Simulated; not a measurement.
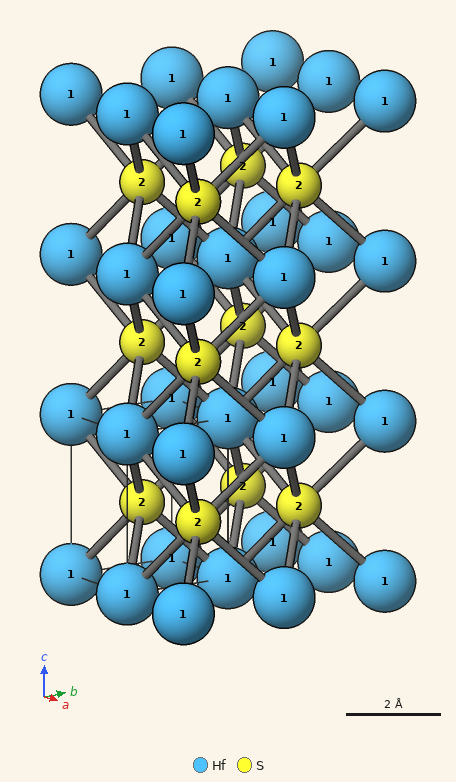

The structure (ball-and-stick view of the cell of the calculation, repeated 2 × 2 × 3, seen slightly off an axis; atoms are numbered from 1 in the order of the input). An atom can appear more than once, as a periodic image. Near neighbours in the periodic cell (some may lie outside the picture): Hf has 6 S at 2.61 Å; S has 6 Hf at 2.61 Å.

## Band-structure calculation, with input and output: HfS

The run: band-structure calculation of HfS (2 atoms in the cell). Method and program: DFT r2SCAN, scalar-relativistic, plane waves, PAW, no spin polarisation.

The structure comes from a database or a generator, so it may or may not be a known phase. Figures and captions count atoms from 1; the log counts them from 0 in places.

**The program's output**
```
scf.n_extra_bands = 6 over 16 filled bands (N_el = 32.0): the run solves 22 bands
Engine: dft, aarch64-unknown-linux-gnu
Pseudopotentials: kind: paw
Pseudopotential: Hf, paw, valence charge 26, recommended cutoff 500 eV (meta_gga), Hf.paw
Pseudopotential: S, paw, valence charge 6, recommended cutoff 500 eV (meta_gga), S.paw
Functional definition: r2SCAN
  parameter k0 = 0.174
  parameter k1 = 0.065
  parameter a1 = 4.9479
  exchange = r2scan_x(k0 = k0, k1 = k1, a1 = a1)
  correlation = r2scan_c
Crystal: 2 atoms, lattice volume = 34.515 Å³
Basis set: ecut = 500 eV, 889 PW (Γ), exchange–correlation on 100×100×108 points (64 copies of the dense FFT grid, shifted against one another)
Bands: 22, of which v1, the nominal top of the filled ones, is band 16 counted from 1 (15 counted from 0)
Symmetry: 12 space group operations
Space group: P-6m2 (ITA 187), of the structure as read, at distance tolerance 3.3e-5 Å
k-points: 333 of 5184 (time reversal used)
Non-local potential: Hf, projectors of the file, l = 0: 3, l = 1: 2, l = 2: 2, l = 3: 3
Non-local potential: S, projectors of the file, l = 0: 2, l = 1: 2, l = 2: 2
PAW form: soft (Blöchl's): semilocal exchange-correlation on the pseudo side does not see the compensation charge
PAW frozen core: Hf, regenerated for the run's functional (the file was generated under x = pbe(κ = 0.804, μ = 0.2195149727645171), c = pbe(β = 0.06672455060314922))
PAW frozen core: S, regenerated for the run's functional (the file was generated under x = pbe(κ = 0.804, μ = 0.2195149727645171), c = pbe(β = 0.06672455060314922))
PAW one-centre angular grid: Hf, 974 points (default); XC on 160 Gauss nodes
PAW one-centre angular grid: S, 302 points (default); XC on 160 Gauss nodes
Initial density: superposition of atomic densities (neutral atoms: chi_scale 0, normalization atom), corrected by the library's trained network
Initial wavefunctions: pseudopotential atomic-orbital guess
Functional: x = r2scan, c = r2scan; τ floored in thin density (d = 2e-4 eV/Å³)
SCF iter   1: F=—  HF=-16642.198263 eV  |F-HF|=—  |Δ(HF+E_count)|=         —  Δρ=8.74e-3  dr2=1.86e-2  dr2_τ=3.98e-2  ethr=1.77e-3  ⟨swp⟩=5.1  Hψ=32240  notcnv=0
preconditioner: auto → none  [metal: Δε(μ)=0.028 eV  Ē_g=19.449 eV  σ=0.100 eV  W_gap=0.16  n_scr=8 (ndim 8)  ℏωp=34.6 eV  f_vac=0.000  D(μ)=0.11/eV (n_scr^D=0)  sad-step TF]
SCF iter   2: F=—  HF=-16642.254311 eV  |F-HF|=—  |Δ(HF+E_count)|=   5.60e-2  Δρ=5.73e-3  dr2=1.13e-2  dr2_τ=9.21e-4  ethr=5.82e-5  ⟨swp⟩=2.0  Hψ=16904  notcnv=0  defer=412
SCF iter   3: F=—  HF=-16642.253987 eV  |F-HF|=—  |Δ(HF+E_count)|=   3.24e-4  Δρ=3.05e-3  dr2=2.02e-3  dr2_τ=2.11e-4  ethr=3.52e-5  ⟨swp⟩=2.0  Hψ=10713  notcnv=0  defer=412
SCF iter   4: F=—  HF=-16642.255012 eV  |F-HF|=—  |Δ(HF+E_count)|=   1.02e-3  Δρ=9.54e-4  dr2=2.45e-4  dr2_τ=2.21e-5  ethr=6.33e-6  ⟨swp⟩=2.8  Hψ=10917  notcnv=0  defer=412
SCF iter   5: F=—  HF=-16642.255097 eV  |F-HF|=—  |Δ(HF+E_count)|=   8.54e-5  Δρ=1.69e-4  dr2=9.88e-6  dr2_τ=1.68e-6  ethr=7.65e-7  ⟨swp⟩=2.0  Hψ=10967  notcnv=0  defer=412
SCF iter   6: F=—  HF=-16642.255097 eV  |F-HF|=—  |Δ(HF+E_count)|=   6.24e-7  Δρ=3.76e-5  dr2=2.21e-7  dr2_τ=2.71e-8  ethr=3.09e-8  ⟨swp⟩=2.0  Hψ=10057  notcnv=0  defer=412
SCF iter   7: F=-16642.255097 eV  HF=-16642.255097 eV  |F-HF|=8.93e-9  |Δ(HF+E_count)|=   4.11e-7  Δρ=5.95e-6  dr2=7.53e-9  dr2_τ=6.85e-10  ethr=3.13e-10  ⟨swp⟩=12.1  Hψ=53176  notcnv=0
SCF 1 converged in 7 iterations: F = -16642.255097 eV  dr2 = 7.53e-9
  Residual-converged pass: ⟨swp⟩=1.0  Hψ=8658  notcnv=0  max |occ|·‖R‖ = 7.1e-9 eV (tolerance 1.0e-8 eV)  dr2=7.53e-9  dr2_τ=6.85e-10  dr2_onsite=1.87e-9  max |Δocc| = 1.8e-10
  greatest PAW one-centre occupation: 0.998 electrons in one spin orbital (limit 2), on the Hf atom at site 0 (counted from 0), in its partial waves of l = 3
NSCF: frozen V_eff on 129 k-points
NSCF: frozen V_eff on 572 k-points
SCF converged after 7 iterations
Free energy (F): -16642.255097 eV
Harris-Foulkes:  -16642.255097 eV  (|F-HF|=8.93e-9)
Internal energy: -16642.254520 eV  (E = F + TS)
E sigma→0 (E₀):  -16642.254809 eV
Entropy (-TS):   -0.000577 eV (-0.288 meV/atom)
Fermi energy:    18.461411 eV
--- Per-component energies (eV) ---
  E_band       = 12.045609
  E_kinetic    = 533.898367
  E_local      = -5704.940013  (includes V_loc(G=0)·N_el)
  E_nonlocal   = -1221.336876
  E_hartree    = 2678.304668
  E_xc         = -376.664549
  E_vxc        = -389.835986  (∫ρ·V_xc dr)
  E_paw        = -7560.529028  (= ΣΔE_a)
  E_vpaw       = 1418.934932  (= ΣTr[D̂ρ^β])
  E_aug_tail   = -0.000000  (compensation charges beyond the density's cutoff)
  E_vtau       = 18.715617  (kinetic-family band-sum trace: ∫τ·v_τ [+ j·A + Jᵃ·Aᵃ] dr)
  E_ewald      = -4991.198845
  E_core_change = 0.211755  (= ΣΔE_core)
  E_smearing   = -0.000577  (= −TS)
  E_closure    = -0.000000  (closes the sum)
  Σ components = -16642.255097   (vs F -16642.255097, Δ=0.00e0)
--- Forces (eV/Å), atoms counted from 1 ---
  atom   1  Hf    -0.00000000     0.00000000     0.00000000
  atom   2  S      0.00000000     0.00000000     0.00000000
  max |Σ_I F_I| component: 2.05e-16 eV/Å
--- Stress (GPa, compression-positive) ---
       -1.021356      -0.000000      -0.000000
       -0.000000      -1.021356      -0.000000
       -0.000000      -0.000000      -1.800650
  P = ⅓ Tr σ = -1.2811 GPa (-12.811 kbar)
--- Band table (eV; the first three rows and the last of 333) ---
  k-point 0: bands = ["-46.1505", "-14.2515", "-13.9939", "-13.9939", "1.2892", "5.4021", "5.4071", "5.4071", "5.4135", "5.4135", "5.4503", "5.4933", "14.1016", "14.1016", "14.2095", "15.1961", "20.2441", "21.1204", "21.1204", "21.4067", "21.4067", "26.4429"]
  k-point 1: bands = ["-46.1502", "-14.2622", "-13.9931", "-13.9931", "1.3368", "5.4012", "5.4074", "5.4074", "5.4134", "5.4134", "5.4501", "5.4933", "13.6807", "14.1213", "14.1213", "15.6824", "20.3611", "20.5310", "20.5310", "21.9527", "21.9527", "26.5753"]
  k-point 2: bands = ["-46.1494", "-14.2923", "-13.9907", "-13.9907", "1.4756", "5.3990", "5.4074", "5.4074", "5.4138", "5.4138", "5.4496", "5.4933", "12.8263", "14.1773", "14.1773", "16.4351", "19.8713", "19.8713", "20.6827", "22.3993", "22.3993", "26.6661"]
  k-point 332: bands = ["-46.1229", "-14.4089", "-14.2311", "-14.2030", "3.1257", "5.4094", "5.4172", "5.4176", "5.4184", "5.4502", "5.4777", "5.5019", "10.8572", "11.4675", "12.8779", "17.9027", "21.1325", "22.5003", "22.6389", "24.1400", "24.4547", "25.2567"]
--- Löwdin populations: 2 sites ---
  site symbol       q [e]
     0     Hf     25.7522
     1      S      6.0925
  spilling = 0.004854 (of n_electrons = 32.000000)
--- Bader charges: 2 sites ---
  site symbol  charge [e]  shift [e]
     0     Hf      1.4316     0.0002
     1      S     -1.4316     0.0002
  estimated error of the sums over rays = 8.5e-4 e
```

**File bader_charges.tsv**
```
# site	symbol	x_ang	y_ang	z_ang	partial_charge_e	electrons	volume_ang3	relative_density_drop	shared_charge_e	partial_wave_shift_e
# quadrature_error_electrons = 8.5e-4
0	Hf	0.0000	0.0000	0.0000	1.43162	70.56838	14.99	-	1.43162	0.00023
1	S	1.6989	0.9808	1.7261	-1.43162	17.43162	19.52	-	-1.43162	0.00023
```

**File populations.tsv**
```
# site	symbol	l	j	q
# orbitals = lowdin
# n_electrons = 32.000000
# spilling = 0.004854
0	Hf	0_5S	-	1.973977
0	Hf	0_6S	-	0.561941
0	Hf	1_5P	-	5.990907
0	Hf	2_5D	-	3.228940
0	Hf	3_4F	-	13.996405
1	S	0_3S	-	1.560738
1	S	1_3P	-	4.531770
```

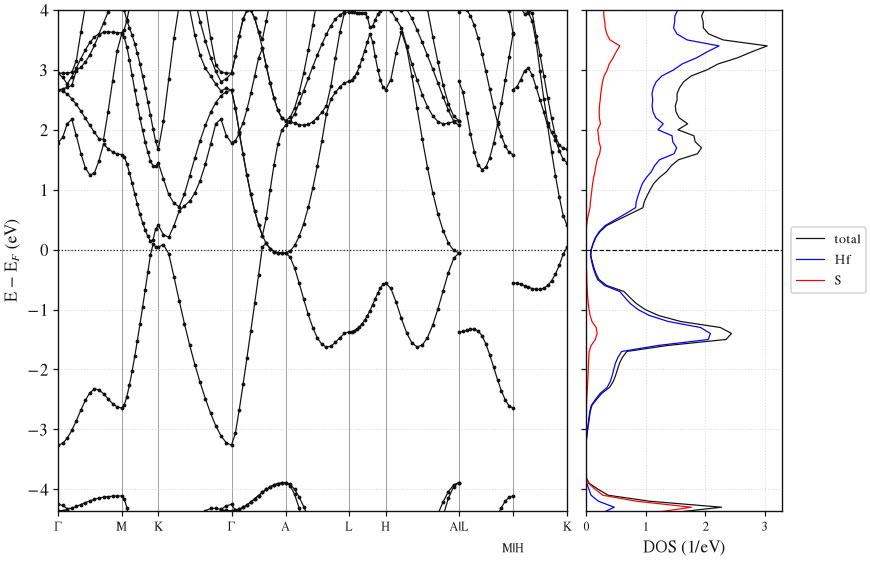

Band structure along Γ–M–K–Γ–A–L–H–A|L–M|H–K and density of states (projected on Löwdin-orthogonalised atomic shells), with energies from the Fermi level. Bands cross the Fermi level: a metal at this level of theory.

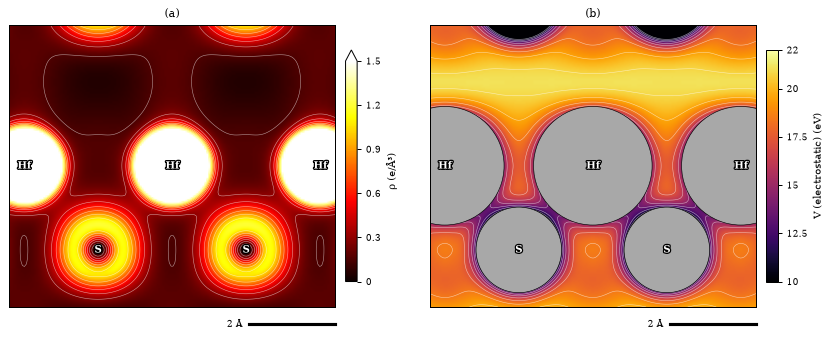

(a) valence pseudo-density; (b) electrostatic potential (local pseudopotential plus Hartree) felt by an electron on the (110) plane of the conventional cell. Grey discs, where drawn, cover atomic cores. The section cuts through Hf and S sites. Hf–S (2.61 Å): ρ is about 0.36 e/Å³ halfway. Away from the nuclei the density in this plane falls to 0.05 e/Å³ at its lowest. Outside the cores the potential energy rises away from the atoms and is highest about 2.1 Å from the nearest atoms; outside the discs it spans about 10 eV, and its zero is arbitrary. In a PAW calculation such maps are meaningful between the atoms, not at the nuclei.

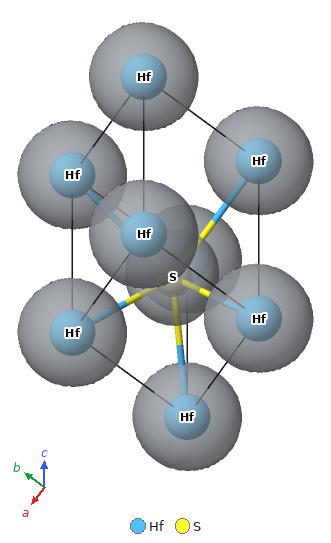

Isosurface of the valence electron density at 0.8 e/Å³ (grey), seen at an oblique angle. Sticks mark near contacts. The outline is the cell set on symmetry axes. At this value the density breaks into separate islands; it holds about 75 % of the electrons treated as valence (semicore included). It is pinched off along the Hf–S (2.61 Å) contacts. On the grid the lowest density along these lines, outside the cores, is 0.35 e/Å³ (Hf–S, 2.61 Å).

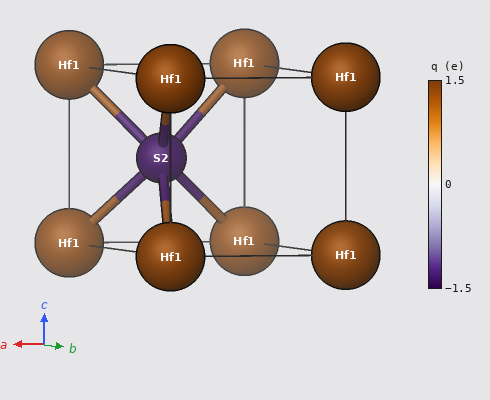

Bader charges, as the colour of each atom (ball-and-stick view of the cell of the calculation, seen at an oblique angle; atoms are numbered from 1 in the order of the input). By element: Hf +1.43 and S −1.43 e.

This output came from the following input.

**Input file**
```yaml
crystal:
  lattice:
    - [3.3977523862, -2.9e-09, 0.0]
    - [-1.6988761906, 2.9425398837, 0.0]
    - [0.0, 0.0, 3.4521912934]
  atoms:
    - { symbol: Hf, position: [0.0, 0.0, 0.0] }
    - { symbol: S, position: [0.6666666667, 0.3333333333, 0.5] }
basis:
  ecutwfc: 500
kpoints:
  mp_grid: { grid: [18, 18, 16] }
  band_path:
    path:
      - [[0.0, 0.0, 0.0], [0.5, 0.0, 0.0], [0.33333333, 0.33333333, 0.0], [0.0, 0.0, 0.0], [0.0, 0.0, 0.5], [0.5, 0.0, 0.5], [0.33333333, 0.33333333, 0.5], [0.0, 0.0, 0.5]]
      - [[0.5, 0.0, 0.5], [0.5, 0.0, 0.0]]
      - [[0.33333333, 0.33333333, 0.5], [0.33333333, 0.33333333, 0.0]]
    npoints: 14
hamiltonian:
  xc: r2scan
scf:
  occupations: { method: gaussian, width: 0.1 }
  n_extra_bands: 6
output:
  forces: true
  stress: true
  eigenvalues: true
  populations: true
  dos: { projected: true, de: 0.02, nscf_kmesh: { grid: [22, 22, 20] } }
  bader: true
  write_density: true
  write_potential: true
  elf: true
  volumetric_format: npy
```

Run as:
```bash
dft run input.yaml --threads 1 --pin off --max-ram 2560MiB --backend cpu --events-out ev --progress --plain --runs-dir out
```

**Key numbers**

```csv
quantity,value
outcome,converged
space group (tolerance 0.01 Å),P-6m2 (187)
electrons treated,32
free energy,−16642.2551 eV
Fermi energy,18.461 eV
gap on the k-point mesh,none (metallic)
pressure,−1.28 GPa
largest force (length of the vector),under 0.001 eV/Å
hardware,"1 thread of Arm Neoverse V1, 24 GiB of memory available, shared host"
wall time,2.4 min
peak memory,0.67 GiB
```

Spin–orbit coupling is left out, which matters for Hf.
